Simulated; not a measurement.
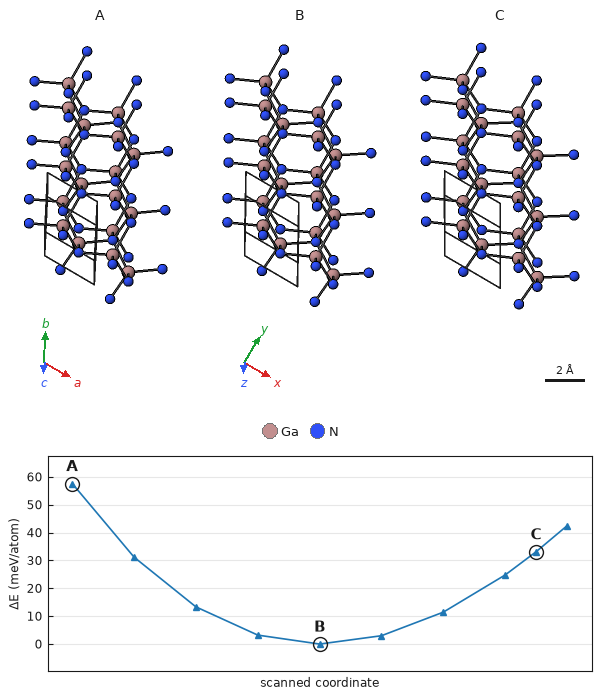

Frames of a one-coordinate scan of solid GaN (P6_3mc). x, y and z are the Cartesian axes of the input. The picture is a ball-and-stick view of the cell of the calculation, repeated 2 × 3 × 1 with one cell outlined, seen along the c axis, with a slight tilt.

Method: DFT PBE, scalar-relativistic, plane waves, PAW. Settings: plane-wave cutoff 420 eV; k-point mesh 12 × 12 × 6; occupations gaussian; smearing width 0.05 eV; no spin polarisation. Energies (free energies at the smearing named) are counted from the relaxed crystal.

### What is being scanned?

The cell is strained along x alone, with the atoms kept at their fractional coordinates. In the frames the strain is −0.06 (A), 0.00 (B), 0.0525 (C). Of the computed points the lowest is at the strain 0.00, 0.0 meV/atom. The end points stand at 57.6 meV/atom (−0.06) and 42.5 meV/atom (0.06). The curvature at zero strain, (1/V) d²E/dε², is about 380 GPa; it is C₁₁ with clamped ions. The distortion takes the space group from P6_3mc to Cmc2_1. At the strain −0.06 the cell of the drawing goes a 3.218 → 3.025 Å, b 3.218 → 3.171 Å, γ 120.0° → 118.5°.

Timing: 10 of the runs behind this (PBE single point; inputs of 4 atoms) needed 2.7 to 7.8 s of wall time each (median 7.2 s), on 1 to 2 threads of Arm Neoverse V2 or Intel Xeon 6975P-C (Granite Rapids). The hosts were shared, and the program was a development build.
